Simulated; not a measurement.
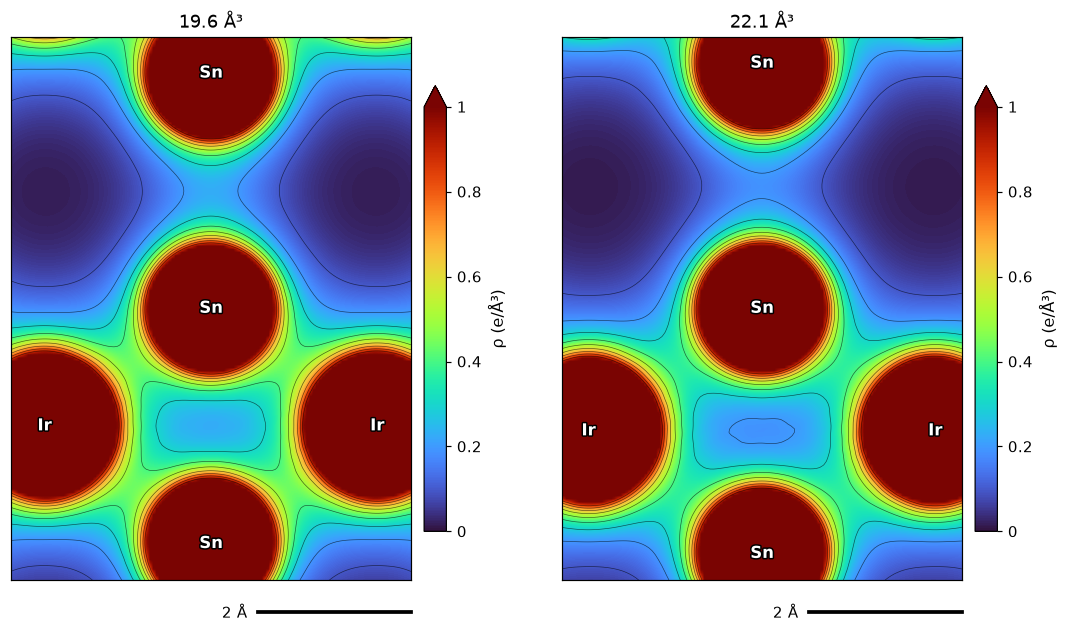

Sn₂Ir. The valence charge density (pseudo) of cells scaled evenly to different volumes (given per atom above each panel), on the (101̄) plane of each (indices in the axes of the cell below), at one length scale and on one colour scale.

Computed without spin polarisation.

The calculation used DFT r2SCAN, scalar-relativistic, plane waves, PAW.

In a PAW calculation such maps are meaningful between the atoms, not at the nuclei.

The largest cell:

```cif
data_structure
_symmetry_space_group_name_H-M 'P 1'
_symmetry_Int_Tables_number 1
_cell_length_a 4.5452
_cell_length_b 4.5452
_cell_length_c 4.5452
_cell_angle_alpha 60.000
_cell_angle_beta 60.000
_cell_angle_gamma 60.000
_cell_volume 66.40
loop_
_atom_site_label
_atom_site_type_symbol
_atom_site_fract_x
_atom_site_fract_y
_atom_site_fract_z
_atom_site_occupancy
Sn1 Sn 0.25000 0.25000 0.25000 1
Sn2 Sn 0.75000 0.75000 0.75000 1
Ir1 Ir 0.00000 0.00000 0.00000 1
```

| volume (Å³/atom) | Sn–Ir contact in the plane (Å) | ρ at its midpoint (e/Å³) | pressure (GPa) | 
| --- | --- | --- | --- |
| 19.55 | 2.671 | 0.449 | 15.7 | 
| 21.49 | 2.756 | ? | ? | 
| 22.13 | 2.783 | 0.375 | −3.5 | 

> What values belong in the row with question marks?

Over the known rows ln ρ falls by 1.61 per Å of Sn–Ir distance (the line through the two), which gives 0.392 e/Å³ at 2.756 Å; the calculation gives 0.392 e/Å³. For the pressure, a straight line in volume between the neighbouring rows gives 1.3 GPa; the calculation gives 0.0, lower because pressure rises ever faster on compression.

Wall-clock times with 3 atoms in the input: r2SCAN single point (2 runs), 20 to 24 s each; r2SCAN cell relaxation, 1.7 min. They ran on one thread of Arm Neoverse V1. Launch command: `dft run input.yaml --threads 1 --pin off --max-ram 2560MiB --backend cpu --events-out ev --progress --plain --runs-dir out`. Each time covers all that its run computed. The hosts were shared with other jobs. The program was a development build.
